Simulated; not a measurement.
Ag2F

```yaml
crystal:
  lattice:
    - [2.97735, 0.00000, 0.00000]
    - [-1.48868, 2.57846, 0.00000]
    - [0.00000, 0.00000, 5.68800]
  atoms:
    - { symbol: Ag, position: [0.66667, 0.33333, 0.30490] }
    - { symbol: Ag, position: [0.33333, 0.66667, 0.69510] }
    - { symbol: F, position: [0.00000, 0.00000, 0.00000] }
```

Space group P-3m1; computed without spin polarisation.

Level of theory: DFT r2SCAN, scalar-relativistic, plane waves, PAW.

> Predict the valence pseudo-density and electron localisation function between the atoms.

Ag–F (2.44 Å): the density is about 0.26 e/Å³ at the midpoint; the ELF is about 0.05 at the midpoint: no localised pair shows between them.

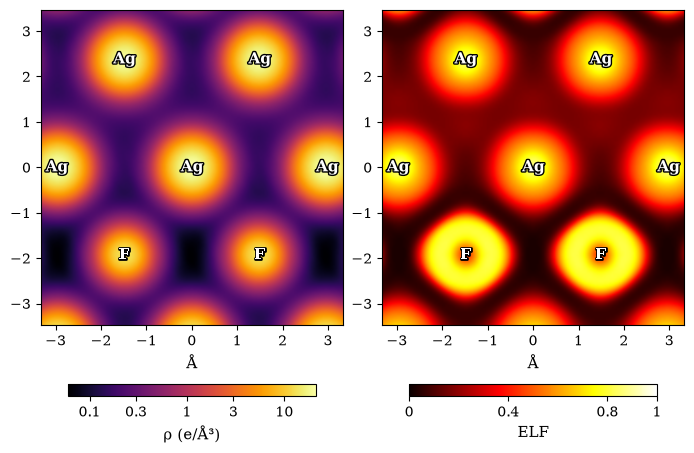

Computed valence pseudo-density and electron localisation function on the (101) plane of the conventional cell, in this order. 

In a PAW calculation such maps are meaningful between the atoms, not at the nuclei.

The r2SCAN single point behind this (3 atoms in its input) needed 76 s on one thread (processor not recorded). Launch command: `dft run input.yaml --threads 1 --pin off --max-ram 1228MiB --backend cpu --events-out ev --progress --plain --runs-dir out`. The program was a development build.
